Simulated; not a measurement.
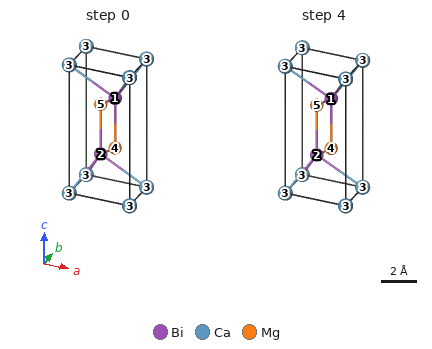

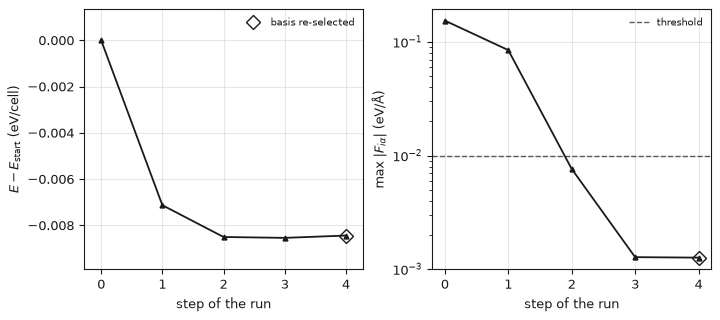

First and last geometry of a relaxation of solid CaMg2Bi2 (set up in P-3m1), with the history of the run. A ball-and-stick model of the cell of the calculation, seen slightly off an axis.

The run lets cell and atoms move.

Level of theory: Kohn-Sham DFT of a periodic cell, PBEsol, built-in PAW.

Input file:
```yaml
crystal:
  lattice:
    - [4.73, 0.0, 0.0]
    - [-2.365, 4.0963001599, 0.0]
    - [0.0, 0.0, 7.68]
  atoms:
    - { symbol: Bi, position: [0.6666666667, 0.3333333333, 0.7578] }
    - { symbol: Bi, position: [0.3333333333, 0.6666666667, 0.2422] }
    - { symbol: Ca, position: [0.0, 0.0, 0.0] }
    - { symbol: Mg, position: [0.6666666667, 0.3333333333, 0.3701] }
    - { symbol: Mg, position: [0.3333333333, 0.6666666667, 0.6299] }
hamiltonian:
  xc: pbesol
  pseudopotentials: { kind: paw }
kpoints:
  mp_grid: { grid: [7, 7, 4] }
scf:
  occupations: { method: fermi_dirac, width: 0.05 }
output:
  forces: true
  stress: true
  eigenvalues: true
  write_density: true
  write_potential: true
  elf: true
  volumetric_format: npy
relax:
  f_tol: 0.01
  max_steps: 40
  cell: { stress_tol: 0.05 }
```

Command:
```bash
dft run input.yaml --threads 2 --pin off --max-ram 5632MiB --backend cpu --events-out ev --progress --plain --runs-dir out
```

Question: Did the run converge, and what did it change?

Answer: It converged. Over 3 accepted moves (4 points after the start) the energy falls by 8.4 meV per cell of the calculation. Largest force component: 0.15 eV/Å at the start, 0.0013 eV/Å at the end. Pressure: −0.16 GPa at the start and 0.00 GPa at the end. At 1 point the geometry stayed and the basis and grid were re-selected for the new cell (energy shift of 0.1 meV per cell of the calculation at most each time). The largest moves relative to the cell, 0.039 Å, are those of Bi1 and Bi2. Bi2 goes along −c. By element the largest moves are Bi 0.039 Å, Mg 0.007 Å. Ca stays in place. The volume changes by −0.9 %, with a = b 4.730 → 4.735 Å (+0.1 %), c 7.680 → 7.594 Å (−1.1 %). Some distances before and after: Bi1–Ca3 3.304 → 3.273 Å, Bi1–Mg5 2.902 → 2.917 Å. The space group stays P-3m1 (No. 164). The run took 83 s on 2 threads of Intel(R) Xeon(R) Processor @ 2.50GHz (Skylake/Cascade Lake), on a shared host, peak memory 0.52 GiB.
